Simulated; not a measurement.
**GaSe: a changed input and its effect**

System: GaSe (P6₃/mmc, 8 atoms in the cell).
Method of run 1: DFT PBE, scalar-relativistic, plane waves, PAW, no spin polarisation.

The structure comes from a database or a generator, so it may or may not be a known phase. Text and figures count atoms from 1; the logs count them from 0 in places.

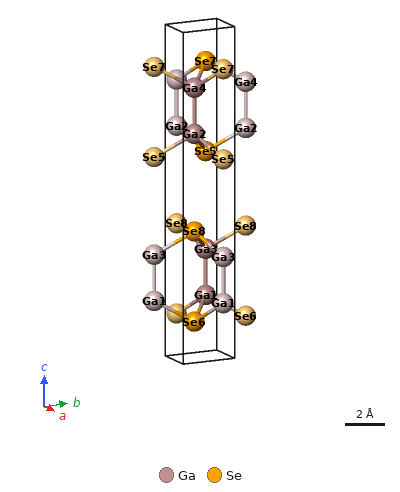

**Figure 1.** The input geometry (ball-and-stick view of the cell of the calculation, seen slightly off an axis; neighbours outside the cell are drawn fainter; atoms are numbered from 1 in the order of the input). An atom can appear more than once, as a periodic image. Near neighbours in the periodic cell (some may lie outside the picture): Ga has 1 Ga at 2.44 Å and 3 Se at 2.47 Å; Se has 3 Ga at 2.47 Å.

### Input file, run 1
```yaml
crystal:
  lattice:
    - [3.770595674, 0.0, 0.0]
    - [-1.885297837, 3.2654316411, 0.0]
    - [0.0, 0.0, 17.5266117891]
  atoms:
    - { symbol: Ga, position: [0.3333333333, 0.6666666667, 0.1803333842] }
    - { symbol: Ga, position: [0.6666666667, 0.3333333333, 0.6803333842] }
    - { symbol: Ga, position: [0.3333333333, 0.6666666667, 0.3196666158] }
    - { symbol: Ga, position: [0.6666666667, 0.3333333333, 0.8196666158] }
    - { symbol: Se, position: [0.3333333333, 0.6666666667, 0.6140664093] }
    - { symbol: Se, position: [0.6666666667, 0.3333333333, 0.1140664093] }
    - { symbol: Se, position: [0.3333333333, 0.6666666667, 0.8859335907] }
    - { symbol: Se, position: [0.6666666667, 0.3333333333, 0.3859335907] }
basis:
  ecutwfc: 420
kpoints:
  mp_grid: { grid: [12, 12, 2] }
hamiltonian:
  xc: pbe
scf:
  occupations: { method: gaussian, width: 0.02 }
output:
  forces: true
  stress: true
  eigenvalues: true
relax:
  adjacent_minimum: "off"
  f_tol: 0.01
  max_steps: 30
  cell: { stress_tol: 0.1, fix: [volume] }
```

Command:
```bash
dft run input.yaml --threads 1 --pin off --max-ram 2560MiB --backend cpu --events-out ev --progress --plain --runs-dir out
```

Hardware: 1 thread of Arm Neoverse V2, 24 GiB of memory available, shared host.

### Output, shortened to warnings, some set-up lines, iterations and results (run 1)
```
Basis set: ecut = 420 eV, 4199 PW (Γ), exchange–correlation on 54×54×240 points (8 copies of the dense FFT grid, shifted against one another)
Symmetry: 24 space group operations
k-points: 38 of 288
Initial density: superposition of atomic densities (neutral atoms: chi_scale 0, normalization atom), corrected by the library's trained network
[...]
SCF iter   1: F=—  HF=-37013.117037 eV  |F-HF|=—  |Δ(HF+E_count)|=         —  Δρ=1.70e-3  dr2=4.83e-3  ethr=1.77e-3  ⟨swp⟩=6.1  Hψ=9410  notcnv=0  defer=3
SCF iter   2: F=—  HF=-37013.113412 eV  |F-HF|=—  |Δ(HF+E_count)|=   3.63e-3  Δρ=9.83e-4  dr2=1.62e-3  ethr=4.17e-6  ⟨swp⟩=2.0  Hψ=5216  notcnv=0  defer=227
SCF iter   3: F=—  HF=-37013.113374 eV  |F-HF|=—  |Δ(HF+E_count)|=   3.76e-5  Δρ=4.14e-4  dr2=3.01e-4  ethr=1.40e-6  ⟨swp⟩=2.0  Hψ=3872  notcnv=0  defer=227
SCF iter   4: F=—  HF=-37013.113454 eV  |F-HF|=—  |Δ(HF+E_count)|=   7.91e-5  Δρ=1.35e-4  dr2=2.28e-5  ethr=2.60e-7  ⟨swp⟩=2.0  Hψ=3731  notcnv=0  defer=227
SCF iter   5: F=—  HF=-37013.113499 eV  |F-HF|=—  |Δ(HF+E_count)|=   4.55e-5  Δρ=4.06e-5  dr2=4.74e-6  ethr=1.97e-8  ⟨swp⟩=2.0  Hψ=4576  notcnv=0  defer=227
[... 24 lines ...]
SCF iter   5: F=—  HF=-37013.144984 eV  |F-HF|=—  |Δ(HF+E_count)|=   1.81e-7  Δρ=6.68e-7  dr2=1.85e-9  ethr=7.75e-12  ⟨swp⟩=2.0  Hψ=4104  notcnv=0
SCF iter   6: F=—  HF=-37013.144984 eV  |F-HF|=—  |Δ(HF+E_count)|=   2.02e-9  Δρ=3.06e-7  dr2=3.87e-10  ethr=1.60e-12  ⟨swp⟩=2.0  Hψ=4104  notcnv=0
SCF iter   7: F=-37013.144984 eV  HF=-37013.144984 eV  |F-HF|=0.00e0  |Δ(HF+E_count)|=  6.55e-10  Δρ=1.06e-7  dr2=4.47e-11  ethr=1.00e-12  ⟨swp⟩=4.0  Hψ=8807  notcnv=0
SCF 4 converged in 7 iterations: F = -37013.144984 eV  dr2 = 4.47e-11
relax step   4: F+E_penalty+E_count = -37013.14498407 eV  Δ(F+E_penalty+E_count) = -1.127e-5 eV  max|allowed force component| = 2.281e-3 eV/Å  Δτ_max = 0.0000 Å  P = +0.306 …
basis re-selected at this cell: Δ(F+E_penalty+E_count) = -1.127e-5 eV, ΔP = -0.001 GPa vs the last step (what re-selecting the basis moved, of the pressure what is left beyond the Pulay correction that the steps carried, after the strain that the cell walked since its last selection, with what the …
SCF converged after 7 iterations
Free energy (F): -37013.144984 eV
Harris-Foulkes:  -37013.144984 eV  (|F-HF|=0.00e0)
Internal energy: -37013.144984 eV  (E = F + TS)
E sigma→0 (E₀):  -37013.144984 eV
Fermi energy:    6.460706 eV
--- Per-component energies (eV) ---
  E_band       = -1989.000545
  E_kinetic    = 932.885171
  E_local      = -20383.692267  (includes V_loc(G=0)·N_el)
  E_nonlocal   = -684.260367
  E_hartree    = 9768.264652
  E_xc         = -691.162766
  E_vxc        = -621.670621  (∫ρ·V_xc dr)
  E_paw        = -15600.268571  (= ΣΔE_a)
  E_vpaw       = -768.789600  (= ΣTr[D̂ρ^β])
  E_aug_tail   = -0.002757  (compensation charges beyond the density's cutoff)
  E_ewald      = -10354.908079
  E_smearing   = -0.000000  (= −TS)
  E_closure    = -0.000000  (closes the sum)
  Σ components = -37013.144984   (vs F -37013.144984, Δ=0.00e0)
--- Forces (eV/Å), atoms counted from 1 ---
  atom   1  Ga    -0.00000000     0.00000000     0.00228070
  atom   2  Ga     0.00000000    -0.00000000     0.00228070
  atom   3  Ga     0.00000000     0.00000000    -0.00228070
  atom   4  Ga    -0.00000000    -0.00000000    -0.00228070
  atom   5  Se    -0.00000000     0.00000000    -0.00007263
  atom   6  Se    -0.00000000    -0.00000000    -0.00007263
  atom   7  Se     0.00000000     0.00000000     0.00007263
  atom   8  Se    -0.00000000    -0.00000000     0.00007263
  max |Σ_I F_I| component: 2.66e-17 eV/Å
--- Stress (GPa, compression-positive) ---
        0.316201       0.000000      -0.000000
       -0.000000       0.316201       0.000000
       -0.000000       0.000000       0.284554
  P = ⅓ Tr σ = 0.3057 GPa (3.057 kbar)
--- Relaxed structure (3 steps of the walk, 3 accepted, 1 SCFs on fresh bases) ---
  F+E_penalty+E_count = -37013.14498407 eV   max|allowed force component| = 2.281e-3 eV/Å   (the final SCF, on the basis selected at the relaxed cell)
  cell:  # Å, volume = 215.7986 Å³
    - [3.807113220824088, 0.0, -6.457032944590543e-34]
    - [-1.903556610412044, 3.2970567643172557, -5.795872538596193e-19]
[...]
```

For run 2 the input was changed thus:
```diff
+  algorithm: density_mixing
-  f_tol: 0.01
+  f_tol: 0.001
+  max_displacement: 0.1
```

How does run 2 compare with run 1?

Both reach the same energy, so the change doesn't alter the result. The SCF takes 32 iterations over all geometry steps against 26.

### Output, shortened to warnings, some set-up lines, iterations and results (run 2)
```
Basis set: ecut = 420 eV, 4199 PW (Γ), exchange–correlation on 54×54×240 points (8 copies of the dense FFT grid, shifted against one another)
Symmetry: 24 space group operations
k-points: 38 of 288
Initial density: superposition of atomic densities (neutral atoms: chi_scale 0, normalization atom), corrected by the library's trained network
[...]
SCF iter   1: F=—  HF=-37013.117037 eV  |F-HF|=—  |Δ(HF+E_count)|=         —  Δρ=1.70e-3  dr2=4.83e-3  ethr=1.77e-3  ⟨swp⟩=6.1  Hψ=9410  notcnv=0  defer=3
SCF iter   2: F=—  HF=-37013.113412 eV  |F-HF|=—  |Δ(HF+E_count)|=   3.63e-3  Δρ=9.83e-4  dr2=1.62e-3  ethr=4.17e-6  ⟨swp⟩=2.0  Hψ=5216  notcnv=0  defer=227
SCF iter   3: F=—  HF=-37013.113374 eV  |F-HF|=—  |Δ(HF+E_count)|=   3.76e-5  Δρ=4.14e-4  dr2=3.01e-4  ethr=1.40e-6  ⟨swp⟩=2.0  Hψ=3872  notcnv=0  defer=227
SCF iter   4: F=—  HF=-37013.113454 eV  |F-HF|=—  |Δ(HF+E_count)|=   7.91e-5  Δρ=1.35e-4  dr2=2.28e-5  ethr=2.60e-7  ⟨swp⟩=2.0  Hψ=3731  notcnv=0  defer=227
SCF iter   5: F=—  HF=-37013.113499 eV  |F-HF|=—  |Δ(HF+E_count)|=   4.55e-5  Δρ=4.06e-5  dr2=4.74e-6  ethr=1.97e-8  ⟨swp⟩=2.0  Hψ=4576  notcnv=0  defer=227
[... 32 lines ...]
SCF iter   4: F=—  HF=-37013.144989 eV  |F-HF|=—  |Δ(HF+E_count)|=   2.54e-5  Δρ=1.67e-6  dr2=4.69e-9  ethr=3.27e-11  ⟨swp⟩=2.0  Hψ=4835  notcnv=0
SCF iter   5: F=—  HF=-37013.144989 eV  |F-HF|=—  |Δ(HF+E_count)|=   1.73e-7  Δρ=4.35e-7  dr2=1.15e-9  ethr=4.05e-12  ⟨swp⟩=2.1  Hψ=3535  notcnv=0
SCF iter   6: F=-37013.144989 eV  HF=-37013.144989 eV  |F-HF|=5.82e-11  |Δ(HF+E_count)|=   3.57e-9  Δρ=2.00e-7  dr2=1.63e-10  ethr=1.00e-12  ⟨swp⟩=4.1  Hψ=9435  notcnv=0
SCF 5 converged in 6 iterations: F = -37013.144989 eV  dr2 = 1.63e-10
relax step   5: F+E_penalty+E_count = -37013.14498868 eV  Δ(F+E_penalty+E_count) = -8.138e-6 eV  max|allowed force component| = 6.433e-4 eV/Å  Δτ_max = 0.0000 Å  P = +0.295 …
basis re-selected at this cell: Δ(F+E_penalty+E_count) = -8.138e-6 eV, ΔP = -0.001 GPa vs the last step (what re-selecting the basis moved, of the pressure what is left beyond the Pulay correction that the steps carried, after the strain that the cell walked since its last selection, with what the …
SCF converged after 6 iterations
Free energy (F): -37013.144989 eV
Harris-Foulkes:  -37013.144989 eV  (|F-HF|=5.82e-11)
Internal energy: -37013.144989 eV  (E = F + TS)
E sigma→0 (E₀):  -37013.144989 eV
Fermi energy:    6.460460 eV
--- Per-component energies (eV) ---
  E_band       = -1988.973286
  E_kinetic    = 932.863391
  E_local      = -20378.007197  (includes V_loc(G=0)·N_el)
  E_nonlocal   = -684.261660
  E_hartree    = 9765.439817
  E_xc         = -691.152544
  E_vxc        = -621.656552  (∫ρ·V_xc dr)
  E_paw        = -15600.268410  (= ΣΔE_a)
  E_vpaw       = -768.789740  (= ΣTr[D̂ρ^β])
  E_aug_tail   = -0.002757  (compensation charges beyond the density's cutoff)
  E_ewald      = -10357.755629
  E_smearing   = -0.000000  (= −TS)
  E_closure    = -0.000000  (closes the sum)
  Σ components = -37013.144989   (vs F -37013.144989, Δ=0.00e0)
--- Forces (eV/Å), atoms counted from 1 ---
  atom   1  Ga     0.00000000    -0.00000000     0.00064326
  atom   2  Ga     0.00000000     0.00000000     0.00064326
  atom   3  Ga     0.00000000    -0.00000000    -0.00064326
  atom   4  Ga     0.00000000     0.00000000    -0.00064326
  atom   5  Se    -0.00000000    -0.00000000    -0.00007197
  atom   6  Se    -0.00000000     0.00000000    -0.00007197
  atom   7  Se     0.00000000    -0.00000000     0.00007197
  atom   8  Se     0.00000000     0.00000000     0.00007197
  max |Σ_I F_I| component: 2.08e-17 eV/Å
--- Stress (GPa, compression-positive) ---
        0.295939       0.000000      -0.000000
        0.000000       0.295939      -0.000000
       -0.000000      -0.000000       0.292838
  P = ⅓ Tr σ = 0.2949 GPa (2.949 kbar)
--- Relaxed structure (4 steps of the walk, 4 accepted, 1 SCFs on fresh bases) ---
  F+E_penalty+E_count = -37013.14498868 eV   max|allowed force component| = 6.433e-4 eV/Å   (the final SCF, on the basis selected at the relaxed cell)
  cell:  # Å, volume = 215.7986 Å³
    - [3.8079089411504246, 0.0, -4.842774708442907e-34]
    - [-1.9039544705752123, 3.297745878334171, -5.920935585119132e-19]
[...]
```

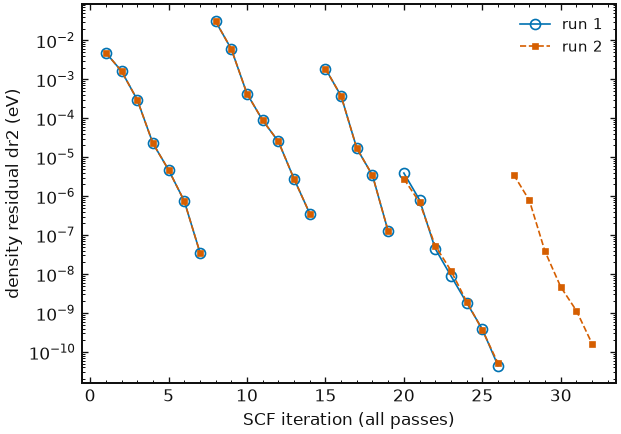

**Figure 2.** Convergence of the two runs: density residual dr2 against the SCF iteration. A break in a curve parts two SCF passes. Run 1 takes 26 iterations in all, and run 2 takes 32.

### The two runs side by side

| quantity | run 1 | run 2 |
| --- | --- | --- |
| outcome | converged | converged |
| free energy per atom (eV) | −4626.6431 | −4626.6431 |
| gap on the mesh (eV) | 1.12 | 1.12 |
| pressure (GPa) | 0.31 | 0.29 |
| largest force (eV/Å) | 0.002 | 0.001 |
| SCF iterations | 26 | 32 |
| irreducible k-points | 38 | 38 |
| wall time (shared host) | 1.8 min | 2.3 min |
